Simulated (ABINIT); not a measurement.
## Single-point calculation of PtS$_{2}$

System: PtS$_{2}$ (P-3m1, 3 atoms in the cell).
Method: Kohn-Sham DFT of a periodic cell, PBE, PseudoDojo NC SR PBE v0.5 standard, no spin polarisation (ABINIT 10.8.3).

The structure derives from an entry of the Crystallography Open Database.

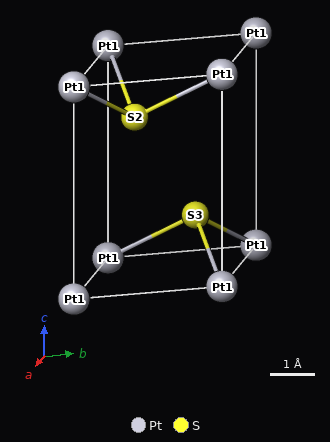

*The structure (ball-and-stick view of the cell of the calculation, seen slightly off an axis; atoms are numbered from 1 in the order of the input). An atom can appear more than once, as a periodic image.*

Near neighbours in the periodic cell (some may lie outside the picture): Pt has 6 S at 2.34 Å; S has 3 Pt at 2.34 Å.

The input:
```
pp_dirpath "./"
pseudos "Pt.upf, S.upf"

acell 3*1.0
rprim
     6.6956776048     0.0000000000     0.0000000000
    -3.3478388024     5.7986269013     0.0000000000
     0.0000000000     0.0000000000     9.5219519968
ntypat 2
znucl 78 16
natom 3
typat 1 2 2
xcart
     0.0000000000     0.0000000000     0.0000000000
     1.7716000002     1.0228337368     3.8949924000
    -0.0000000002     2.0456674739     1.1438076000 Angstrom

ecut 42.0

kptopt 1
ngkpt 9 9 5
nshiftk 1
shiftk 0.0 0.0 0.0

ixc 11

nband 19
occopt 3
tsmear 0.05 eV

nstep 100
tolvrs 1.0e-10

iomode 3
prtwf 0
prteig 0
prtebands 0
enunit 1
prtden 1
prtvha 1
prtvclmb 1
prtpot 1
prtelf 1
```

Run on 1 thread of Arm Neoverse V2, 24 GiB of memory available, shared host.

Command:
```bash
abinit run.abi > log 2>&1
```

Output:
```
.Version 10.8.3 of ABINIT
 Symmetries : space group P-3 m 1 (#164); Bravais hP (primitive hexag.)
================================================================================
 Values of the parameters that define the memory need of the present run
     intxc =       0    ionmov =       0      iscf =       7    lmnmax =       8
     lnmax =       8     mgfft =      60  mpssoang =       4    mqgrid =    3001
     natom =       3  nloc_mem =       1    nspden =       1   nspinor =       1
    nsppol =       1      nsym =      12    n1xccc =    2501    ntypat =       2
    occopt =       3   xclevel =       2
       mpw =        4823          nfft =       96000          nkpt =          50
================================================================================
================================================================================

--------------------------------------------------------------------------------
------------- Echo of variables that govern the present computation ------------
--------------------------------------------------------------------------------
 -outvars: echo values of preprocessed input variables --------
            acell      1.0000000000E+00  1.0000000000E+00  1.0000000000E+00 Bohr
              amu      1.95080000E+02  3.20660000E+01
             ecut      4.20000000E+01 Hartree
           enunit           1
              ixc          11
         kptrlatt        9    0    0      0    9    0      0    0    5
          kptrlen      4.76097600E+01
            natom           3
            nband          19
            ngfft          40      40      60
             nkpt          50
            nstep         100
             nsym          12
           ntypat           2
           occopt           3
        prtebands           0
           prteig           0
           prtelf           1
           prtpot           1
         prtvclmb           1
           prtvha           1
            prtwf           0
            rprim      6.6956776048E+00  0.0000000000E+00  0.0000000000E+00
                      -3.3478388024E+00  5.7986269013E+00  0.0000000000E+00
                       0.0000000000E+00  0.0000000000E+00  9.5219519968E+00
          spgroup         164
           tolvrs      1.00000000E-10
           tsmear      1.83746611E-03 Hartree
            typat      1  2  2
           xangst      0.0000000000E+00  0.0000000000E+00  0.0000000000E+00
                       1.7715999988E+00  1.0228337362E+00  3.8949923983E+00
                      -6.5562370303E-17  2.0456674724E+00  1.1438075983E+00
            xcart      0.0000000000E+00  0.0000000000E+00  0.0000000000E+00
                       3.3478388024E+00  1.9328756338E+00  7.3604688953E+00
                      -1.2389492404E-16  3.8657512675E+00  2.1614831015E+00
             xred      0.0000000000E+00  0.0000000000E+00  0.0000000000E+00
                       6.6666666667E-01  3.3333333333E-01  7.7300000018E-01
                       3.3333333333E-01  6.6666666667E-01  2.2699999982E-01
            znucl       78.00000   16.00000

================================================================================

 chkinp: Checking input parameters for consistency.

================================================================================
== DATASET  1 ==================================================================

--- !DatasetInfo
iteration_state: {dtset: 1, }
dimensions: {natom: 3, nkpt: 50, mband: 19, nsppol: 1, nspinor: 1, nspden: 1, mpw: 4823, }
cutoff_energies: {ecut:  42.0, pawecutdg:  -1.0, }
electrons: {nelect:   3.00000000E+01, charge:   0.00000000E+00, occopt:   3.00000000E+00, tsmear:   1.83746611E-03, }
meta: {optdriver: 0, ionmov: 0, optcell: 0, iscf: 7, paral_kgb: 0, }
...

 Exchange-correlation functional for the present dataset will be:
  GGA: Perdew-Burke-Ernzerhof functional - ixc=11
  J.P.Perdew, K.Burke, M.Ernzerhof, PRL 77, 3865 (1996)

 Real(R)+Recip(G) space primitive vectors, cartesian coordinates (Bohr,Bohr^-1):
 R(1)=  6.6956776  0.0000000  0.0000000  G(1)=  0.1493501  0.0862273  0.0000000
 R(2)= -3.3478388  5.7986269  0.0000000  G(2)=  0.0000000  0.1724546  0.0000000
 R(3)=  0.0000000  0.0000000  9.5219520  G(3)=  0.0000000  0.0000000  0.1050205
 Unit cell volume ucvol=  3.6969680E+02 bohr^3
 Angles (23,13,12)=  9.00000000E+01  9.00000000E+01  1.20000000E+02 degrees

 getcut: wavevector=  0.0000  0.0000  0.0000  ngfft=  40  40  60
         ecut(hartree)=     42.000   => boxcut(ratio)=   2.04774

--- Pseudopotential description ------------------------------------------------
- pspini: atom type   1  psp file is ./Pt.upf
12 -101130 3 -1 1374                          pspcod,pspxc,lmax,lloc,mmax
     nproj     2     2     2     2

- pspini: atom type   2  psp file is ./S.upf
12 -101130 2 -1 1148                          pspcod,pspxc,lmax,lloc,mmax
     nproj     2     2     2     0

   1.33870965E+03                                ecore*ucvol(ha*bohr**3)
--------------------------------------------------------------------------------

================================================================================

--- !BeginCycle
iteration_state: {dtset: 1, }
solver: {iscf: 7, nstep: 100, nline: 4, wfoptalg: 0, }
tolerances: {tolvrs: 1.00E-10, }
...

     iter   Etot(hartree)      deltaE(h)  residm     vres2
 ETOT  1  -152.29942911821    -1.523E+02 1.133E-01 1.718E+03
 ETOT  2  -152.13032989459     1.691E-01 2.293E-02 3.914E+03
 ETOT  3  -152.63072486927    -5.004E-01 4.848E-03 1.895E+01
 ETOT  4  -152.63287947395    -2.155E-03 1.226E-03 1.789E+00
 ETOT  5  -152.63303709480    -1.576E-04 9.714E-04 5.681E-02
 ETOT  6  -152.63304546269    -8.368E-06 1.379E-03 3.138E-02
 ETOT  7  -152.63304793779    -2.475E-06 4.171E-04 2.657E-03
 ETOT  8  -152.63304823519    -2.974E-07 7.913E-04 2.310E-05
 ETOT  9  -152.63304823631    -1.120E-09 1.896E-04 1.101E-06
 ETOT 10  -152.63304823642    -1.025E-10 3.383E-04 5.417E-08
 ETOT 11  -152.63304823643    -1.640E-11 1.320E-04 2.443E-10
 ETOT 12  -152.63304823642     1.242E-11 1.544E-04 5.722E-12

 At SCF step   12       vres2   =  5.72E-12 < tolvrs=  1.00E-10 =>converged.

 Compute ELF
--------------------------------------------------------------------------------

 Compute kinetic energy density

 Compute gradient of the electron density
 Electron Localization Function (ELF) [min:0;max:1]
)     Maximum=    9.4920E-01  at reduced coord.    0.6750    0.3500    0.6167
)     Minimum=    2.9755E-06  at reduced coord.    0.3250    0.6500    0.2333
   Integrated=    1.3463E+02

--------------------------------------------------------------------------------
 End of ELF section

 Cartesian components of stress tensor (hartree/bohr^3)
  sigma(1 1)= -4.06840661E-04  sigma(3 2)=  0.00000000E+00
  sigma(2 2)= -4.06840661E-04  sigma(3 1)=  0.00000000E+00
  sigma(3 3)= -3.50260215E-04  sigma(2 1)=  0.00000000E+00

--- !ResultsGS
iteration_state: {dtset: 1, }
comment   : Summary of ground state results
lattice_vectors:
- [  6.6956776,   0.0000000,   0.0000000, ]
- [ -3.3478388,   5.7986269,   0.0000000, ]
- [  0.0000000,   0.0000000,   9.5219520, ]
lattice_lengths: [   6.69568,    6.69568,    9.52195, ]
lattice_angles: [ 90.000,  90.000, 120.000, ] # degrees, (23, 13, 12)
lattice_volume:   3.6969680E+02
convergence: {deltae:  1.242E-11, res2:  5.722E-12, residm:  1.544E-04, diffor: null, }
etotal    :  -1.52633048E+02
entropy   :   0.00000000E+00
fermie    :   3.02581118E-01
cartesian_stress_tensor: # hartree/bohr^3
- [ -4.06840661E-04,   0.00000000E+00,   0.00000000E+00, ]
- [  0.00000000E+00,  -4.06840661E-04,   0.00000000E+00, ]
- [  0.00000000E+00,   0.00000000E+00,  -3.50260215E-04, ]
pressure_GPa:   1.1415E+01
xred      :
- [  0.0000E+00,   0.0000E+00,   0.0000E+00, Pt]
- [  6.6667E-01,   3.3333E-01,   7.7300E-01,  S]
- [  3.3333E-01,   6.6667E-01,   2.2700E-01,  S]
cartesian_forces: # hartree/bohr
- [ -0.00000000E+00,  -3.09572740E-29,  -0.00000000E+00, ]
- [ -0.00000000E+00,   1.54786370E-29,  -2.41735488E-02, ]
- [ -0.00000000E+00,   1.54786370E-29,   2.41735488E-02, ]
force_length_stats: {min:   3.09572740E-29, max:   2.41735488E-02, mean:   1.61156992E-02, }
...

 Integrated electronic density in atomic spheres:
 ------------------------------------------------
 Atom  Sphere_radius  Integrated_density
    1        2.00000         14.50400174
    2        2.00000          3.93215791
    3        2.00000          3.93215791
================================================================================

 ----iterations are completed or convergence reached----

 Mean square residual over all n,k,spin=   43.798E-08; max=  15.439E-05
 reduced coordinates (array xred) for    3 atoms
       0.000000000000      0.000000000000      0.000000000000
       0.666666666667      0.333333333333      0.773000000184
       0.333333333333      0.666666666667      0.226999999816
 rms dE/dt=  1.0851E-01; max dE/dt=  2.3018E-01; dE/dt below (all hartree)
    1       0.000000000000      0.000000000000      0.000000000000
    2       0.000000000000     -0.000000000000      0.230179370965
    3       0.000000000000     -0.000000000000     -0.230179370965

 cartesian coordinates (angstrom) at end:
    1      0.00000000000000     0.00000000000000     0.00000000000000
    2      1.77159999880500     1.02283373620511     3.89499239830025
    3     -0.00000000000000     2.04566747241022     1.14380759830025

 cartesian forces (hartree/bohr) at end:
    1     -0.00000000000000    -0.00000000000000    -0.00000000000000
    2     -0.00000000000000     0.00000000000000    -0.02417354876844
    3     -0.00000000000000     0.00000000000000     0.02417354876844
 frms,max,avg= 1.1395520E-02 2.4173549E-02   0.000E+00  0.000E+00  0.000E+00 h/b

 cartesian forces (eV/Angstrom) at end:
    1     -0.00000000000000    -0.00000000000000    -0.00000000000000
    2     -0.00000000000000     0.00000000000000    -1.24305385675607
    3     -0.00000000000000     0.00000000000000     1.24305385675607
 frms,max,avg= 5.8598121E-01 1.2430539E+00   0.000E+00  0.000E+00  0.000E+00 e/A
 length scales=  1.000000000000  1.000000000000  1.000000000000 bohr
              =  0.529177210544  0.529177210544  0.529177210544 angstroms
 Fermi (or HOMO) energy (eV) =   8.23365   Average Vxc (eV)= -10.94422
 Eigenvalues (   eV  ) for nkpt=  50  k points:
 kpt#   1, nband= 19, wtk=  0.00247, kpt=  0.0000  0.0000  0.0000 (reduced coord)
 -91.89746  -46.09282  -46.09282  -45.91743   -7.82474   -4.57129    0.70436    0.70436
   0.84142    3.77492    3.77492    5.96785    6.60017    6.60017    7.62600   10.20707
  10.20707   12.52670   13.50737
 prteigrs : prtvol=0 or 1, do not print more k-points.

--- !EnergyTerms
iteration_state     : {dtset: 1, }
comment             : Components of total free energy in Hartree
kinetic             :  4.50570794408212E+01
hartree             :  4.46915789672997E+01
xc                  : -3.00991626603943E+01
Ewald energy        : -8.93083635036991E+01
psp_core            :  3.62110157613424E+00
local_psp           : -1.37623288820997E+02
non_local_psp       :  1.10280069233181E+01
internal            : -1.52633048077517E+02
'-kT*entropy'       : -1.58902879254833E-07
total_energy        : -1.52633048236420E+02
total_energy_eV     : -4.15335682946268E+03
band_energy         : -1.53336042182661E+01
...

 Cartesian components of stress tensor (hartree/bohr^3)
  sigma(1 1)= -4.06840661E-04  sigma(3 2)=  0.00000000E+00
  sigma(2 2)= -4.06840661E-04  sigma(3 1)=  0.00000000E+00
  sigma(3 3)= -3.50260215E-04  sigma(2 1)=  0.00000000E+00

-Cartesian components of stress tensor (GPa)         [Pressure=  1.1415E+01 GPa]
- sigma(1 1)= -1.19696655E+01  sigma(3 2)=  0.00000000E+00
- sigma(2 2)= -1.19696655E+01  sigma(3 1)=  0.00000000E+00
- sigma(3 3)= -1.03050113E+01  sigma(2 1)=  0.00000000E+00

== END DATASET(S) ==============================================================
================================================================================

 -outvars: echo values of variables after computation  --------
            acell      1.0000000000E+00  1.0000000000E+00  1.0000000000E+00 Bohr
           etotal     -1.5263304824E+02
            fcart     -0.0000000000E+00 -3.0957273955E-29 -0.0000000000E+00
                      -0.0000000000E+00  1.5478636977E-29 -2.4173548768E-02
                      -0.0000000000E+00  1.5478636977E-29  2.4173548768E-02
            rprim      6.6956776048E+00  0.0000000000E+00  0.0000000000E+00
                      -3.3478388024E+00  5.7986269013E+00  0.0000000000E+00
                       0.0000000000E+00  0.0000000000E+00  9.5219519968E+00
           strten     -4.0684066120E-04 -4.0684066117E-04 -3.5026021526E-04
                       0.0000000000E+00  0.0000000000E+00  0.0000000000E+00
           xangst      0.0000000000E+00  0.0000000000E+00  0.0000000000E+00
                       1.7715999988E+00  1.0228337362E+00  3.8949923983E+00
                      -6.5562370303E-17  2.0456674724E+00  1.1438075983E+00
             xred      0.0000000000E+00  0.0000000000E+00  0.0000000000E+00
                       6.6666666667E-01  3.3333333333E-01  7.7300000018E-01
                       3.3333333333E-01  6.6666666667E-01  2.2699999982E-01
 Calculation completed.
```

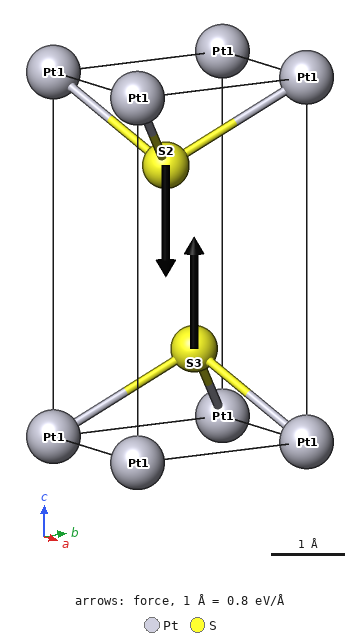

*Forces on the atoms as black arrows (ball-and-stick view of the cell of the calculation, seen slightly off an axis; atoms are numbered from 1 in the order of the input).*

The largest act on S2, S3 (1.24 eV/Å). The geometry is not a stationary point of this energy.

Results in brief:

- outcome: converged
- space group (tolerance 0.01 Å): P-3m1 (164)
- electrons treated: 30
- free energy: −4153.3568 eV
- Fermi energy: 8.234 eV
- gap on the k-point mesh: 1.01 eV
- pressure: 11.41 GPa
- largest force (length of the vector): 1.243 eV/Å
- wall time: 2.9 min
- peak memory: 0.15 GiB

Notes:

Spin–orbit coupling is left out, which matters for Pt. The cell is under a pressure of 11.4 GPa at this level, so it is not at its volume of zero pressure.
